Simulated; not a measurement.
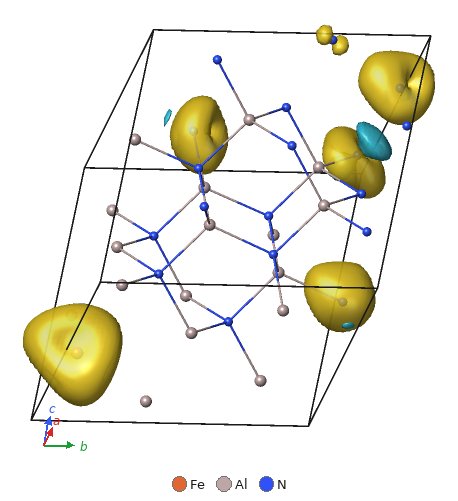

Figure. Al17FeN18 (cell charge +1, with a compensating background) (cell with a defect). Isosurfaces of the spin density (up minus down) at +0.015 (yellow) and −0.015 e/Å³ (cyan), seen at an oblique angle. Sticks mark near contacts.

Spin-polarised.

These are results of an electronic-structure code, DFT PBE, scalar-relativistic, plane waves, PAW, not measurements.

The density is the valence pseudo-density of a PAW calculation; it isn't the true density close to the nuclei.

> Describe the spin distribution.

The spin density sits on Fe: +2.8 μB in one cell of 36 atoms, with smaller moments on other sites: N (up to +0.13 μB): a single local moment. The cell of the calculation (36 atoms) carries 4.0 μB of net spin moment.

Run time: the PBE relaxation behind this (36 atoms in its input) needed 45 s of wall time on 4 threads of Arm Neoverse V2, with a peak memory of 1.2 GiB. The host was shared, so the time is rough. The program was a development build.
